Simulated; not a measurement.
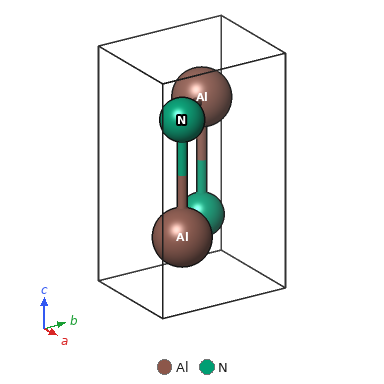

System: AlN, space group P6_3/mmc (No. 194). The picture shows the cell.

Starting cell:
```
CELL_PARAMETERS angstrom
3.31212 0.00000 0.00000
-1.65606 2.86838 0.00000
0.00000 0.00000 4.18756
ATOMIC_POSITIONS crystal
Al 0.33333 0.66667 0.75000
Al 0.66667 0.33333 0.25000
N 0.33333 0.66667 0.25000
N 0.66667 0.33333 0.75000
```

How it was computed, with an electronic-structure code: biaxial strain in the xy plane and strain along z of a crystal, fractional coordinates fixed, by plane-wave density functional theory with PAW datasets, free energies less that of the undisturbed cell. Level: LDA, no spin polarisation.

- wave cutoff: 420 eV
- k mesh: 9×9×6
- occupations: Gaussian
- smearing width: 0.05 eV
- k shift: (0, 0, 0) (mesh steps)
- start: as given

What does the calculation give for the map of the energy change over strain zz and strain xx = yy? The grid: strain zz −0.03, −0.015, 0, 0.015, 0.03 ; strain xx = yy −0.03, −0.015, 0, 0.015, 0.03.

At the origin a neighbouring grid point lies 11 meV/atom lower, so the given structure isn't at the minimum of this landscape. The energy change is least, −11 meV/atom, at strain zz of −0.015 and strain xx = yy of −0.015, and largest, 94 meV/atom, at strain zz of 0.03 and strain xx = yy of 0.03. Near the origin the softest direction lies along strain zz, turned by about 17° so that strain xx = yy takes the opposite sign; the curvature across the valley is 6.8 times that along it.

Energy change (meV/atom); rows strain xx = yy, columns strain zz:
```
        -0.03  -0.015   0  0.015  0.03
 -0.03      6       0  -1      2     7
-0.015    -10     -11  -9     -2     7
     0     -9      -6   0     10    22
 0.015      6      13  23     36    52
  0.03     33      43  57     74    94
```

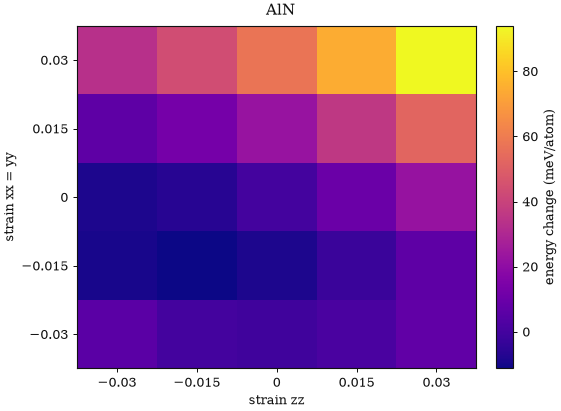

Caveats: odd k mesh can miss points on the zone edge; reference crystal is not relaxed.

Time and hardware: 25 of the runs behind this (LDA single point; inputs of 4 atoms) took 1.4 to 2.3 s of wall time each (median 1.6 s), on one thread (processor not recorded). The program was a development build.
